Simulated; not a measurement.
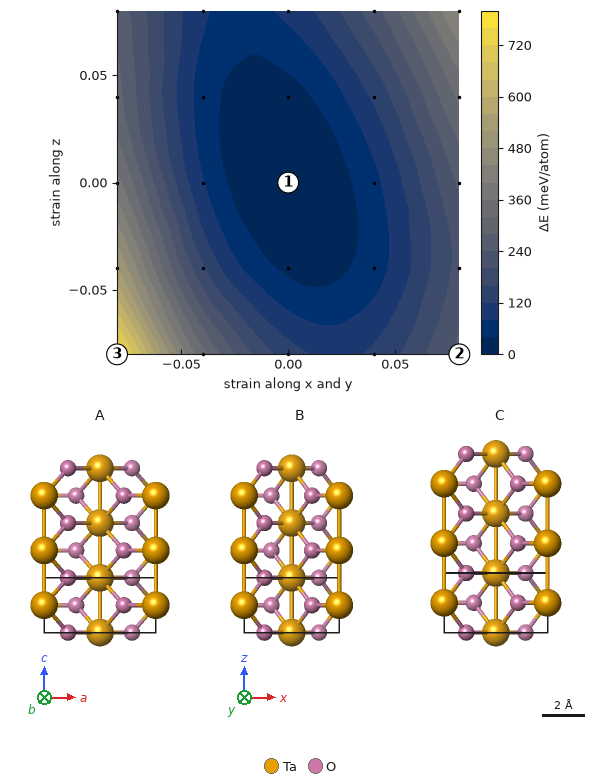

Solid TaO$_{2}$ (P4_2/mnm): the cell is strained equally along x and y and separately along z, with the atoms kept at their fractional coordinates. x, y and z are the Cartesian axes of the input. The map is interpolated between the computed points (dots). The frames are shuffled; each belongs to one numbered point. The picture is a ball-and-stick view of the cell of the calculation, repeated 1 × 2 × 3 with one cell outlined, seen along the b axis.

Computed with an electronic-structure code, DFT PBEsol, scalar-relativistic, plane waves, PAW. Set-up: plane-wave cutoff 420 eV; k-point mesh 10 × 10 × 16; occupations gaussian; smearing width 0.15 eV; no spin polarisation. Energies (free energies at the smearing named) are counted from the relaxed crystal.

Which frame belongs to which numbered point?

Point 1 is frame C, at (0.000, 0.000) and 0 meV/atom; 2 is frame A, at (0.080, −0.080) and 251 meV/atom; 3 is frame B, at (−0.080, −0.080) and 766 meV/atom. In pairs of (strain along x and y; strain along z): the lowest computed point lies at (0.000, 0.000) (0 meV/atom), the highest at (−0.080, −0.080) (766 meV/atom). The valley is tilted: raising the in-plane strain is made harder by raising the strain along z (cross term 0.44 of the geometric mean of the two curvatures). Over the ranges scanned the energy rises more along the first axis, the in-plane strain. The pressure runs from −38.3 GPa at (0.080, 0.080) to 118.7 GPa at (−0.080, −0.080).

Time and hardware: 25 of the runs behind this (PBEsol single point; inputs of 6 atoms) took 2.4 to 4.2 s of wall time each (median 2.8 s), on 2 threads of AMD EPYC 9R45 (Zen 5). Launch command: `dft run input.yaml --threads 2 --pin off --max-ram 5120MiB --backend cpu --events-out ev --progress --plain --runs-dir out`. The hosts were shared, so the times are rough. The program was a development build.
